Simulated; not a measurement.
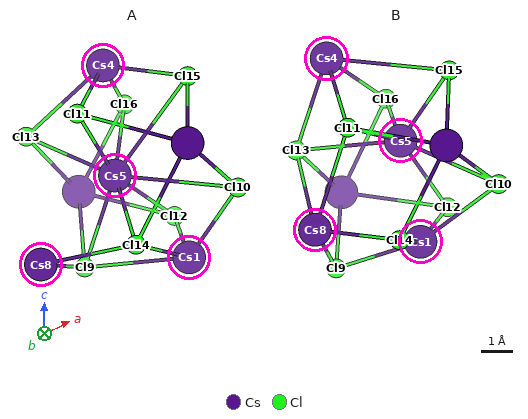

The two relaxed end points of a path for a defect cell of composition Cs$_{9}$Cl$_{8}$ (17 atoms in the cell). A ball-and-stick model of the atoms within 4.3 Å of the middle of the path, seen along the b axis. The atoms that move most are ringed. Bonds to atoms that aren't drawn are left out.

These are results of DFT PBE, scalar-relativistic, plane waves, PAW, not measurements.

Input
```yaml
crystal:
  lattice:
    - [-8.4058578263, 0.0, 0.0]
    - [-4.2029289131, 8.4058578263, 0.0]
    - [-4.2029289131, 0.0, -8.4058578263]
  atoms:
    - { symbol: Cs, position: [0.0220795812, 0.0002123881, 0.0912667399], spin: -0.02 }
    - { symbol: Cs, position: [0.7395247345, 0.4996639355, 2.4059e-06] }
    - { symbol: Cs, position: [0.014756958, 0.4807743047, 0.500153872] }
    - { symbol: Cs, position: [0.6109712948, 0.0001156663, -0.0895322347], spin: -0.02 }
    - { symbol: Cs, position: [0.6682266505, -0.0009345284, 0.5001221409], spin: -0.06 }
    - { symbol: Cs, position: [0.2392914773, 0.5003373097, -0.0001150788] }
    - { symbol: Cs, position: [0.49571847, 0.5183539263, 0.4999975941] }
    - { symbol: Cs, position: [0.3148774105, -0.0001156663, 0.3015737807], spin: -0.07 }
    - { symbol: Cl, position: [0.5238769842, 0.2447329939, 0.2214366113] }
    - { symbol: Cl, position: [0.25428153, 0.6971835503, 0.2622099661], spin: -0.01 }
    - { symbol: Cl, position: [0.4887843859, 0.7553696196, 0.7801319061] }
    - { symbol: Cl, position: [-0.0480357664, 0.3031096612, 0.2618730524], spin: -0.01 }
    - { symbol: Cl, position: [0.2447671584, 0.244402966, 0.7794588843] }
    - { symbol: Cl, position: [0.7687007981, 0.7552143865, 0.2206323222] }
    - { symbol: Cl, position: [0.0151455446, 0.697569961, 0.7379065183], spin: -0.01 }
    - { symbol: Cl, position: [0.7131660568, 0.3022717579, 0.7379259602], spin: -0.01 }
    - { symbol: Cs, position: [0.1141493492, -0.0003098167, 0.7013118688], spin: -0.07 }
basis:
  ecutwfc: 420
  xc_grid: 2
kpoints:
  mp_grid: { grid: [2, 2, 2], shift: [0.0, 0.0, 0.0] }
hamiltonian:
  xc: pbe
scf:
  occupations: { method: gaussian, width: 0.02 }
output:
  forces: true
magnetization:
  spin_polarized: true
neb:
  images: 5
  f_tol: 0.05
  max_iterations: 70
  order_check: false
  final_atoms:
    - { symbol: Cs, position: [-0.1335488087, -0.0001156663, 0.1984262193] }
    - { symbol: Cs, position: [0.76491083, 0.4807743047, -0.000153872] }
    - { symbol: Cs, position: [-0.0104728596, 0.4996639355, 0.4999975941] }
    - { symbol: Cs, position: [0.4183487913, -0.0009345284, -0.0001221409] }
    - { symbol: Cs, position: [0.7714390601, 0.0001156663, 0.5895322347] }
    - { symbol: Cs, position: [0.2457160641, 0.5183539263, 2.4059e-06] }
    - { symbol: Cs, position: [0.4891763985, 0.5003373097, 0.5001150788] }
    - { symbol: Cs, position: [0.3633463211, 0.0002123881, 0.4087332601] }
    - { symbol: Cl, position: [0.463837286, 0.3031096612, 0.2381269476] }
    - { symbol: Cl, position: [0.2393331203, 0.7552143865, 0.2793676778] }
    - { symbol: Cl, position: [0.518916292, 0.7553696196, 0.7198680939] }
    - { symbol: Cl, position: [-0.0046864045, 0.2447329939, 0.2785633887] }
    - { symbol: Cl, position: [0.2742260427, 0.244402966, 0.7205411157] }
    - { symbol: Cl, position: [0.7664914961, 0.6971835503, 0.2377900339] }
    - { symbol: Cl, position: [0.0030520629, 0.697569961, 0.7620934817] }
    - { symbol: Cl, position: [0.701092017, 0.3022717579, 0.7620740398] }
    - { symbol: Cs, position: [0.065461218, -0.0003098167, 0.7986881312] }
```

Command:
```bash
dft run input.yaml --threads 4 --pin off --max-ram 8192MiB --backend cpu --events-out ev --progress --plain --runs-dir out
```

**Predict the minimum-energy path and its barrier.**

The barrier is about 0.222 eV in both directions, with image 3 at the top; the ends have the same energy. A Cs atom travels furthest, 1.46 Å from end to end, along [1 0 1], on a straight line. It doesn't move alone: Cs (1.24 Å), Cs (1.46 Å), Cs (1.24 Å), Cs (0.82 Å) move with it. The band converged in 8 iterations, with a climbing image at the top.

Energies of the converged images:

| image | path (Å) | E (eV) |
| --- | --- | --- |
| 0 | 0.00 | 0.000 |
| 1 | 0.59 | 0.047 |
| 2 | 1.19 | 0.165 |
| 3 | 1.78 | 0.222 |
| 4 | 2.37 | 0.165 |
| 5 | 2.97 | 0.047 |
| 6 | 3.56 | 0.000 |

The geometry at the top of the path:

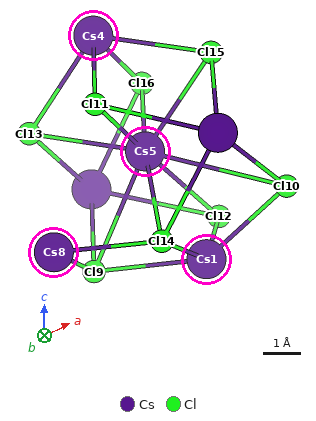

Limits of the set-up: the k-point mesh may be coarse for a cell with partly filled bands; the periodic images lie only 8.4 Å apart, so the values are limited by the cell's size.

Cost: 7.6 min on 4 threads of Intel(R) Xeon(R) Platinum 8488C (Sapphire Rapids), with other jobs on the host, peak memory 3.9 GiB.
